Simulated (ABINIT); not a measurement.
# TaN: positron calculation (part 2 of 2)

TaN (2 atoms in the cell); Kohn-Sham DFT of a periodic cell, LDA, JTH PAW LDA v2.0, no spin polarisation (ABINIT 10.8.3); cutoff 598.65 eV, 7×7×7 k-mesh, fermi-dirac of 0.05 eV. The structure derives from a Materials Project entry.

Geometry of the input (Å; fractional positions):
```
0.0000  2.2113  2.2113
2.2113  0.0000  2.2113
2.2113  2.2113  0.0000
Ta 0.5000  0.5000  0.5000
N  0.0000  0.0000  0.0000
```

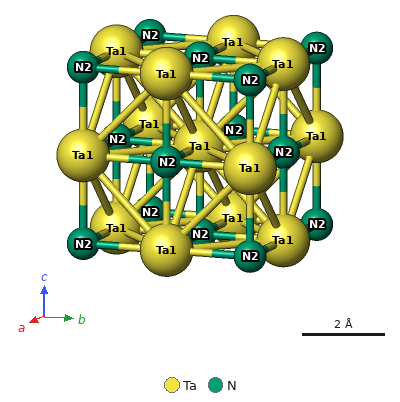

Fig. 1: The input geometry (ball-and-stick view of the cell 4 times as large as that of the calculation, set on its symmetry axes, seen slightly off an axis; atoms are numbered from 1 in the order of the input). An atom can appear more than once, as a periodic image.

**What the program printed, continued**
```
 Mean square residual over all n,k,spin=   48.125E-08; max=  11.599E-05
 reduced coordinates (array xred) for    2 atoms
       0.500000000000      0.500000000000      0.500000000000
       0.000000000000      0.000000000000      0.000000000000
 rms dE/dt=  0.0000E+00; max dE/dt=  0.0000E+00; dE/dt below (all hartree)
    1       0.000000000000      0.000000000000      0.000000000000
    2       0.000000000000      0.000000000000      0.000000000000

 cartesian coordinates (angstrom) at end:
    1      2.21132300005087     2.21132300005087     2.21132300005087
    2      0.00000000000000     0.00000000000000     0.00000000000000

 cartesian forces (hartree/bohr) at end:
    1     -0.00000000000000    -0.00000000000000    -0.00000000000000
    2     -0.00000000000000    -0.00000000000000    -0.00000000000000
 frms,max,avg= 0.0000000E+00 0.0000000E+00   0.000E+00  0.000E+00  0.000E+00 h/b

 cartesian forces (eV/Angstrom) at end:
    1     -0.00000000000000    -0.00000000000000    -0.00000000000000
    2     -0.00000000000000    -0.00000000000000    -0.00000000000000
 frms,max,avg= 0.0000000E+00 0.0000000E+00   0.000E+00  0.000E+00  0.000E+00 e/A
 length scales=  5.909708345499  5.909708345499  5.909708345499 bohr
              =  3.127282977400  3.127282977400  3.127282977400 angstroms
 Fermi (or HOMO) energy (hartree) =   0.21875   Average Vxc (hartree)=  -0.49723
 Eigenvalues (hartree) for nkpt=  20  k points:
 kpt#   1, nband= 13, wtk=  0.00292, kpt=  0.0000  0.0000  0.0000 (reduced coord)
  -2.33670   -1.09472   -1.09472   -1.09472   -0.45919    0.08316    0.08316    0.08316
   0.14258    0.14258    0.14258    0.21881    0.21881
      occupation numbers for kpt#   1
   2.00000    2.00000    2.00000    2.00000    2.00000    2.00000    2.00000    2.00000
   2.00000    2.00000    2.00000    0.98507    0.98507
 prteigrs : prtvol=0 or 1, do not print more k-points.

--- !EnergyTerms
iteration_state     : {dtset: 1, }
comment             : Components of total free energy in Hartree
kinetic             :  1.20273044759432E+01
hartree             :  8.10706169221089E+00
xc                  : -1.08402959023842E+01
Ewald energy        : -6.16881514529893E+01
psp_core            :  9.70713891136785E+00
local_psp           : -1.16645069662929E+01
PAW spherical_terms : -1.50104116421435E+01
internal            : -6.93618608842879E+01
'-kT*entropy'       : -4.19019103278605E-04
total_energy        : -6.93622799033912E+01
total_energy_eV     : -1.88744378935302E+03
...

--- !EnergyTermsDC
iteration_state     : {dtset: 1, }
comment             : '"Double-counting" decomposition of free energy'
band_energy         : -1.19837317600238E+01
Ewald energy        : -6.16881514529893E+01
psp_core            :  9.70713891136785E+00
xc_dc               : -1.16301379539405E+01
PAW spherical_terms :  6.23302259698729E+00
internal            : -6.93618596585984E+01
'-kT*entropy'       : -4.19019103278605E-04
total_energy_dc     : -6.93622786777017E+01
total_energy_dc_eV  : -1.88744375600031E+03
...

--- !EnergyTermsWithPAWCore
iteration_state     : {dtset: 1, }
comment             : 'Components of total free energy, including PAW core contributions'
Total energy        : -1.56502109857239E+04
Total energy DC     : -1.56502109844982E+04
Total energy (eV)   : -4.25863935963627E+05
Total energy DC (eV): -4.25863935930274E+05
...

 Cartesian components of stress tensor (hartree/bohr^3)
  sigma(1 1)=  6.80816436E-04  sigma(3 2)=  0.00000000E+00
  sigma(2 2)=  6.80816436E-04  sigma(3 1)=  0.00000000E+00
  sigma(3 3)=  6.80816436E-04  sigma(2 1)=  0.00000000E+00

-Cartesian components of stress tensor (GPa)         [Pressure= -2.0030E+01 GPa]
- sigma(1 1)=  2.00303111E+01  sigma(3 2)=  0.00000000E+00
- sigma(2 2)=  2.00303111E+01  sigma(3 1)=  0.00000000E+00
- sigma(3 3)=  2.00303111E+01  sigma(2 1)=  0.00000000E+00

================================================================================
== DATASET  2 ==================================================================

--- !DatasetInfo
iteration_state: {dtset: 2, }
dimensions: {natom: 2, nkpt: 1, mband: 1, nsppol: 1, nspinor: 1, nspden: 1, mpw: 363, }
cutoff_energies: {ecut:  22.0, pawecutdg:  44.0, }
electrons: {nelect:   1.00000000E+00, charge:   0.00000000E+00, occopt:   2.00000000E+00, tsmear:   1.00000000E-02, }
meta: {optdriver: 0, ionmov: 0, optcell: 0, iscf: 17, paral_kgb: 0, }
...

 mkfilename : getden/=0, take file _DEN from output of DATASET   1.

 Exchange-correlation functional for the present dataset will be:
  LDA: Perdew-Wang 92 LSD fit to Ceperley-Alder data - ixc=7
  J.P.Perdew and Y.Wang, PRB 45, 13244 (1992)

 Real(R)+Recip(G) space primitive vectors, cartesian coordinates (Bohr,Bohr^-1):
 R(1)=  0.0000000  4.1787948  4.1787948  G(1)= -0.1196517  0.1196517  0.1196517
 R(2)=  4.1787948  0.0000000  4.1787948  G(2)=  0.1196517 -0.1196517  0.1196517
 R(3)=  4.1787948  4.1787948  0.0000000  G(3)=  0.1196517  0.1196517 -0.1196517
 Unit cell volume ucvol=  1.4594296E+02 bohr^3
 Angles (23,13,12)=  6.00000000E+01  6.00000000E+01  6.00000000E+01 degrees

 Coarse grid specifications (used for wave-functions):

 getcut: wavevector=  0.0000  0.0000  0.0000  ngfft=  27  27  27
         ecut(hartree)=     22.000   => boxcut(ratio)=   2.08676

 Fine grid specifications (used for densities):

 getcut: wavevector=  0.0000  0.0000  0.0000  ngfft=  36  36  36
         ecut(hartree)=     44.000   => boxcut(ratio)=   2.04007

--- Pseudopotential description ------------------------------------------------
- pspini: atom type   1  psp file is ./Ta.LDA_PW-JTH.xml
 Pseudopotential format is: paw10
 basis_size (lnmax)=  6 (lmn_size= 18), orbitals=   0   0   1   1   2   2
 Spheres core radius: rc_sph= 2.41973345
 Shapefunction is SIN type: shapef(r)=[sin(pi*r/rshp)/(pi*r/rshp)]**2
 Radius for shape functions =  2.11065461
 Compensation charge density is not taken into account in XC energy/potential

- pspini: atom type   2  psp file is ./N.LDA_PW-JTH.xml
 Pseudopotential format is: paw10
 basis_size (lnmax)=  4 (lmn_size=  8), orbitals=   0   0   1   1
 Spheres core radius: rc_sph= 1.20497474
 Shapefunction is SIN type: shapef(r)=[sin(pi*r/rshp)/(pi*r/rshp)]**2
 Radius for shape functions =  1.00243812
 Compensation charge density is not taken into account in XC energy/potential

--------------------------------------------------------------------------------

================================================================================

--- !BeginCycle
iteration_state: {dtset: 2, }
solver: {iscf: 17, nstep: 80, nline: 10, wfoptalg: 10, }
tolerances: {toldfe: 1.00E-07, }
...

     iter   Etot(hartree)      deltaE(h)  residm     nres2
 ETOT  1  -69.432930390381    -6.943E+01 6.188E+00 1.011E+00
 ETOT  2  -69.581154503813    -1.482E-01 7.684E-03 1.659E-01
 ETOT  3  -69.581161911308    -7.407E-06 3.182E-09 3.931E-02
 ETOT  4  -69.581164400639    -2.489E-06 6.950E-15 6.073E-04
 ETOT  5  -69.581161911338     2.489E-06 3.462E-16 3.616E-06
 ETOT  6  -69.581161911338     0.000E+00 3.559E-22 6.148E-07
 ETOT  7  -69.581161911338    -1.421E-14 9.233E-27 3.553E-08

 At SCF step    7, etot is converged :
  for the second time, diff in etot=  1.421E-14 < toldfe=  1.000E-07

--- !ResultsGS
iteration_state: {dtset: 2, }
comment   : Summary of ground state results
lattice_vectors:
- [  0.0000000,   4.1787948,   4.1787948, ]
- [  4.1787948,   0.0000000,   4.1787948, ]
- [  4.1787948,   4.1787948,   0.0000000, ]
lattice_lengths: [   5.90971,    5.90971,    5.90971, ]
lattice_angles: [ 60.000,  60.000,  60.000, ] # degrees, (23, 13, 12)
lattice_volume:   1.4594296E+02
convergence: {deltae: -1.421E-14, res2:  3.553E-08, residm:  9.233E-27, diffor:  0.000E+00, }
etotal    :  -6.95811619E+01
entropy   :   0.00000000E+00
fermie    :  -2.18883234E-01
cartesian_stress_tensor: null
pressure_GPa: null
xred      :
- [  5.0000E-01,   5.0000E-01,   5.0000E-01, Ta]
- [  0.0000E+00,   0.0000E+00,   0.0000E+00,  N]
cartesian_forces: null
force_length_stats: {min: null, max: null, mean: null, }
...

 Integrated electronic density in atomic spheres:
 ------------------------------------------------
 Atom  Sphere_radius  Integrated_density
    1        2.41973          0.24929577
    2        1.20497          0.01411353

--------------------------------------------------------------------------------
 Results for electron-positron annihilation:

2 computations of positron lifetime have been performed (with different enhancement factors).

########## Lifetime computation 1

 # Zero-positron density limit of Arponen and Pajanne provided by Boronski & Nieminen
   Ref.: Boronski and R.M. Nieminen, Phys. Rev. B 34, 3820 (1986)
 # Enhancement factor of Boronski & Nieminen
   Ref.: Boronski and R.M. Nieminen, Phys. Rev. B 34, 3820 (1986)

 Positron lifetime                         (ps)   =  1.03069612E+02
 Positron lifetime with IPM for core elec. (ps)   =  1.05153870E+02
 Annihilation rate                         (ns-1) =  9.70218067E+00
 Annihilation rate with IPM for core elec. (ns-1) =  9.50987351E+00

 Annihilation rate core/valence decomposition:
   Core    contribution to ann.rate          (ns-1) =  5.95140500E-01
   Valence contribution to ann.rate          (ns-1) =  9.10704017E+00
   Core    contribution to ann.rate with IPM (ns-1) =  3.37937426E-01
   Valence contribution to ann.rate with IPM (ns-1) =  9.17193609E+00

 Annihilation rate PAW decomposition:
   Plane-wave contribution to ann.rate          (ns-1) =  9.87898088E+00
   Plane-wave valence contribution to ann.rate  (ns-1) =  8.76781455E+00
   On-site core contribution to ann.rate        (ns-1) = -5.16025833E-01
   On-site valence contribution to ann.rate     (ns-1) =  3.39225619E-01
   Plane-wave contribution to ann.rate with IPM (ns-1) =  9.44110450E+00
   Plane-wave core contrb. to ann.rate with IPM (ns-1) =  5.55016859E-01

########## Lifetime computation 2

 # Zero-positron density limit of Arponen and Pajanne provided by Boronski & Nieminen
   Ref.: Boronski and R.M. Nieminen, Phys. Rev. B 34, 3820 (1986)
 # Enhancement factor of Boronski & Nieminen IN THE RPA LIMIT
   Ref.: Boronski and R.M. Nieminen, Phys. Rev. B 34, 3820 (1986)

 Positron lifetime                         (ps)   =  9.69773474E+01
 Positron lifetime with IPM for core elec. (ps)   =  9.88095184E+01
 Annihilation rate                         (ns-1) =  1.03116865E+01
 Annihilation rate with IPM for core elec. (ns-1) =  1.01204825E+01

 Annihilation rate core/valence decomposition:
   Core    contribution to ann.rate          (ns-1) =  6.01534207E-01
   Valence contribution to ann.rate          (ns-1) =  9.71015225E+00
   Core    contribution to ann.rate with IPM (ns-1) =  3.37937426E-01
   Valence contribution to ann.rate with IPM (ns-1) =  9.78254505E+00

 Annihilation rate PAW decomposition:
   Plane-wave contribution to ann.rate          (ns-1) =  1.04922512E+01
   Plane-wave valence contribution to ann.rate  (ns-1) =  9.37237909E+00
   On-site core contribution to ann.rate        (ns-1) = -5.18337924E-01
   On-site valence contribution to ann.rate     (ns-1) =  3.37773165E-01
   Plane-wave contribution to ann.rate with IPM (ns-1) =  1.00558125E+01
   Plane-wave core contrb. to ann.rate with IPM (ns-1) =  5.55016859E-01

      (*) IPM=Independent particle Model

================================================================================

 ----iterations are completed or convergence reached----

 Mean square residual over all n,k,spin=   92.328E-28; max=  92.328E-28
 reduced coordinates (array xred) for    2 atoms
       0.500000000000      0.500000000000      0.500000000000
       0.000000000000      0.000000000000      0.000000000000
 rms dE/dt=  0.0000E+00; max dE/dt=  0.0000E+00; dE/dt below (all hartree)
    1       0.000000000000      0.000000000000      0.000000000000
    2       0.000000000000      0.000000000000      0.000000000000

 cartesian coordinates (angstrom) at end:
    1      2.21132300005087     2.21132300005087     2.21132300005087
    2      0.00000000000000     0.00000000000000     0.00000000000000
 length scales=  5.909708345499  5.909708345499  5.909708345499 bohr
              =  3.127282977400  3.127282977400  3.127282977400 angstroms
 Fermi (or HOMO) energy (hartree) =  -0.21888   Average Vxc (hartree)=  -0.37450
 Eigenvalues (hartree) for nkpt=   1  k points:
 kpt#   1, nband=  1, wtk=  1.00000, kpt=  0.0000  0.0000  0.0000 (reduced coord)
  -0.21888

--- !EnergyTerms
iteration_state     : {dtset: 2, }
comment             : Components of total free energy in Hartree
kinetic             :  1.06814493864096E-01
local_psp           : -3.90108057944099E-01
PAW spherical_terms :  6.25781599964786E-02
positronic          : -2.20715404083519E-01
electronic          : -6.93622786777017E+01
electron_positron_interaction:  1.83955081747731E-03
total_energy        : -6.95811545309678E+01
total_energy_eV     : -1.89339967138345E+03
...

--- !EnergyTermsDC
iteration_state     : {dtset: 2, }
comment             : '"Double-counting" decomposition of free energy'
band_energy         : -2.18883233635942E-01
PAW spherical_terms :  0.00000000000000E+00
electron_positron_dc: -1.83955081745205E-03
positronic          : -2.20722784453399E-01
electronic          : -6.93622786777017E+01
electron_positron_interaction:  1.83955081747731E-03
total_energy_dc     : -6.95811619113376E+01
total_energy_dc_eV  : -1.89339987221355E+03
...

== END DATASET(S) ==============================================================
================================================================================

 -outvars: echo values of variables after computation  --------
            acell      5.9097083455E+00  5.9097083455E+00  5.9097083455E+00 Bohr
           etotal1    -6.9362278678E+01
           etotal2    -6.9581161911E+01
            fcart1    -0.0000000000E+00 -0.0000000000E+00 -0.0000000000E+00
                      -0.0000000000E+00 -0.0000000000E+00 -0.0000000000E+00
            fcart2     9.9999999999E+99  9.9999999999E+99  9.9999999999E+99
                       9.9999999999E+99  9.9999999999E+99  9.9999999999E+99
            rprim      0.0000000000E+00  7.0710678120E-01  7.0710678120E-01
                       7.0710678120E-01  0.0000000000E+00  7.0710678120E-01
                       7.0710678120E-01  7.0710678120E-01  0.0000000000E+00
           strten1     6.8081643598E-04  6.8081643598E-04  6.8081643598E-04
                       0.0000000000E+00  0.0000000000E+00  0.0000000000E+00
           strten2     9.9999999999E+99  9.9999999999E+99  9.9999999999E+99
                       9.9999999999E+99  9.9999999999E+99  9.9999999999E+99
           xangst      2.2113230001E+00  2.2113230001E+00  2.2113230001E+00
                       0.0000000000E+00  0.0000000000E+00  0.0000000000E+00
             xred      5.0000000000E-01  5.0000000000E-01  5.0000000000E-01
                       0.0000000000E+00  0.0000000000E+00  0.0000000000E+00
 Calculation completed.
```

**Summary**

- outcome: converged
- space group (tolerance 0.01 Å): Fm-3m (225)
- electrons treated: 18
- free energy: −1887.4438 eV
- positron lifetime (one of the program's estimates): 97.0 ps
- Fermi energy: 5.953 eV
- gap on the k-point mesh: none (metallic)
- pressure: −20.03 GPa
- largest force (length of the vector): under 0.001 eV/Å

Points of doubt noted for this run: cutoff too low for stress; PAW basis incomplete for positron. Spin–orbit coupling is left out, which matters for Ta. The cell is under a tension of 20 GPa at this level, so it is not at its volume of zero pressure.

Hardware: one thread of Intel Xeon 6975P-C (Granite Rapids). The host was shared with other jobs.
